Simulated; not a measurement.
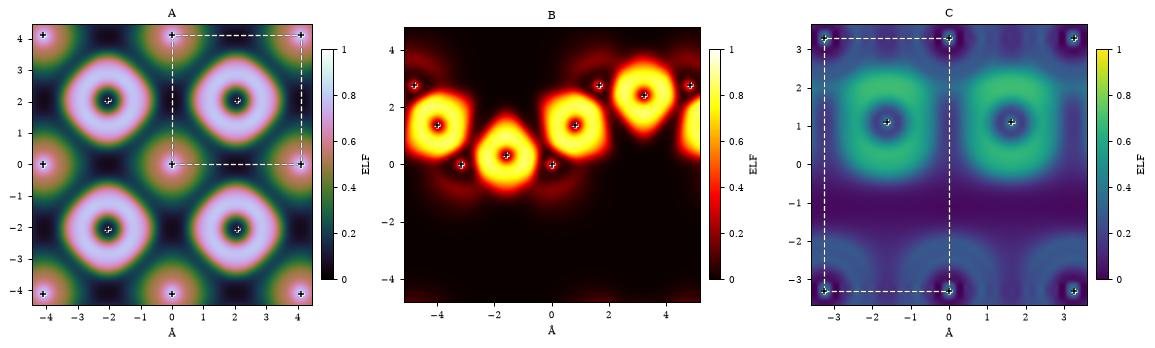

The electron localisation function of 3 systems, each on a plane through atoms (crosses mark nuclei in the plane).

Level of theory: Kohn-Sham DFT of a periodic cell, PBE, built-in PAW.

System 1: SiO2, the (100) plane of the conventional cell. Space group Imma; a cell that goes back to a database of computed crystals (as listed there, or changed since), not necessarily the ambient phase.

System 2: HgSe, the (001) plane of the conventional cell. Space group I4/mmm; a cell that goes back to a database of computed crystals (as listed there, or changed since), not necessarily the ambient phase.

System 3: GaAs, the (110) plane of the conventional cell. Space group P-6m2; a cell that goes back to a database of computed crystals (as listed there, or changed since), not necessarily the ambient phase; a generated structure, not necessarily the stable one.

**Which map belongs to which system?**

Panel A is system 2, HgSe: the plane holds Hg and Se. Hg–Se (2.90 Å): the ELF is about 0.30 at the midpoint. Panel B is system 1, SiO2: the plane holds Si and O. Si–O (1.61 Å): the ELF peaks at about 0.85 between the atoms: a polar covalent bond. Panel C is system 3, GaAs: the plane holds Ga and As. Ga–As (2.74 Å): the ELF is about 0.55 at the midpoint.

Wall times: PBE single point (2 atoms), 1.7 s on 2 threads; PBE cell relaxation (2 runs, 2 to 12 atoms), 12 to 56 s each on 2 to 4 threads. They ran on Arm Neoverse V2. Launch command of the longest: `dft run input.yaml --threads 4 --pin off --max-ram 11264MiB --backend cpu --events-out ev --progress --plain --runs-dir out`. This isn't a like-for-like benchmark. The hosts were shared, so the times are rough. The program was a development build.
